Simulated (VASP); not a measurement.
System: zincblende BAs, space group F-43m (No. 216), 2 atoms in the primitive cell; cubic a = 4.777 Å. Starting point: PBE, VASP PAW PBE potentials, release 64 (B_GW, As_GW), no spin polarisation, no spin-orbit coupling, 6×6×6 k mesh, 500 eV cutoff, Gaussian smearing of 0.01 eV (VASP). Many-body step: G0W0 with GW iterations 1, cutoff of the response function 150 eV, frequency points 48 and empty bands 101.

In PBE the smallest gap over these k points is 1.27 eV, with direct gaps of 3.27 eV at Γ, 4.50 eV at L and 4.73 eV at (0.33, 0.33, 0.00).

### What does G0W0 give?

Over the k points that were corrected, the smallest gap goes from 1.27 eV in PBE (Γ to (0.33, 0.33, 0.00)) to 1.87 eV in G0W0 (Γ to (0.33, 0.33, 0.00)), a change of +0.60 eV (+47 %). Counted from the valence top, the lowest empty level moves by +0.83 eV at Γ, +0.81 eV at L and +0.60 eV at (0.33, 0.33, 0.00); over the 16 points that were corrected the shifts run from +0.50 to +0.91 eV: a spread of 0.41 eV on a mean of 0.73 eV, so one scissor shift doesn't describe this level. The top filled level also moves against the valence top, by −0.19 eV at (−0.33, 0.50, 0.17). Down to 7.9 eV under the top, the filled levels drop by about 0.03 eV more for each eV of depth, so the valence band is stretched by about 3 %.

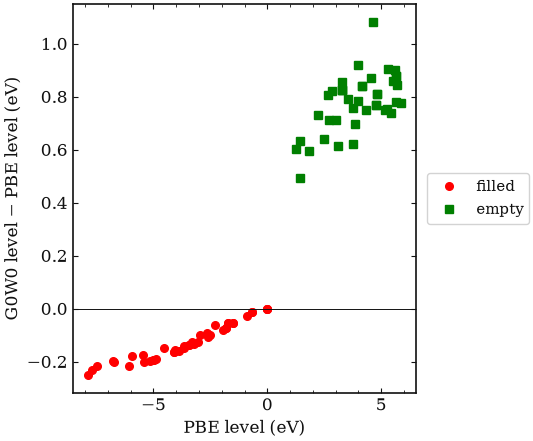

Change of each level from PBE to G0W0 against its PBE energy, both sets counted from their own valence top. Levels over 8 eV under the top or 5 eV above the conduction bottom aren't drawn.

```csv
k point,PBE direct gap (eV),G0W0 direct gap (eV)
Γ,3.27,4.10
L,4.50,5.38
"(0.33, 0.33, 0.00)",4.73,5.47
```

Bands, screening cutoff and mesh are small and nothing is extrapolated, so the quasiparticle values aren't converged. Spin-orbit coupling is left out, which matters for As.

The VASP run behind this (2 atoms in its input) took 38 s on 4 MPI ranks of Intel Xeon 6975P-C (Granite Rapids). Command: `mpirun -np 4 vasp_std > vasp.out`. The host was shared with other jobs, which can slow a run.
